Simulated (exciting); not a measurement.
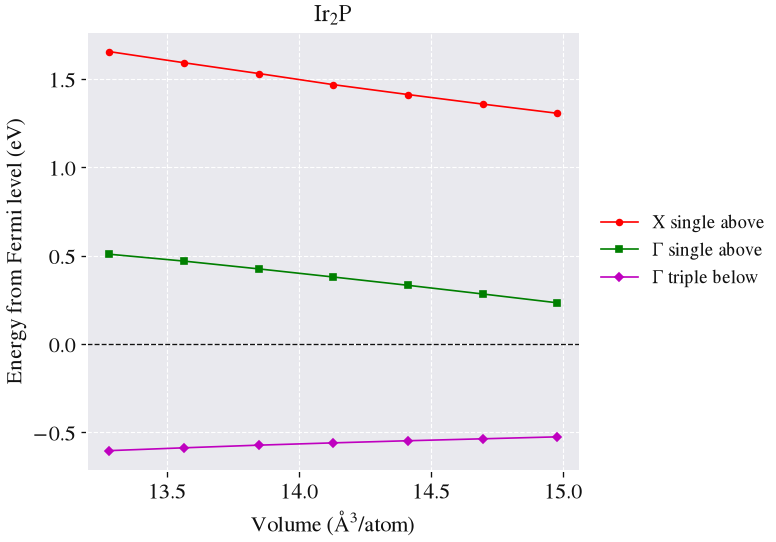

Levels at named k points against volume, from the Fermi level of each run. Each is named by its point, its degeneracy (spin aside) and its side of the Fermi level at the middle volume, where it is the nearest level on that side.

System: antifluorite-type Ir₂P, space group Fm-3m (No. 225), 3 atoms in the primitive cell. The cell is scaled at fixed shape and fractional positions; at the middle volume, cubic a = 5.535 Å. exciting; PBEsol, all-electron LAPW+lo, shipped species files, valence relativity iora*, no spin polarisation, no spin-orbit coupling, 8×8×8 k mesh, Fermi-Dirac smearing of 0.05 eV.

Question: How does each level move against the Fermi level from 13.28 Å³/atom to 14.98 Å³/atom?

Answer: X single above goes from +1.66 to +1.31 eV, Γ single above goes from +0.51 to +0.23 eV and Γ triple below goes from −0.60 to −0.53 eV.

| volume | X single above (eV) | Γ single above (eV) | Γ triple below (eV) |
| --- | --- | --- | --- |
| 13.28 Å³/atom | 1.66 | 0.51 | −0.60 |
| 13.57 Å³/atom | 1.59 | 0.47 | −0.59 |
| 13.85 Å³/atom | 1.53 | 0.43 | −0.57 |
| 14.13 Å³/atom | 1.47 | 0.38 | −0.56 |
| 14.41 Å³/atom | 1.41 | 0.33 | −0.55 |
| 14.70 Å³/atom | 1.36 | 0.28 | −0.54 |
| 14.98 Å³/atom | 1.31 | 0.23 | −0.53 |

Spin-orbit coupling is left out, which matters for Ir. The Fermi level is that of this mesh and smearing.

Wall time of the runs with 3 atoms in the input: PBEsol equation of state (6 runs), 2 to 3 min each; PBEsol single point, 2.4 min. They ran on one thread of Intel Xeon Platinum 8259CL (Skylake/Cascade Lake). Launch command: `OMP_NUM_THREADS=1 exciting_smp`. Each time covers all that its run computed. The hosts were shared, so the times are rough.
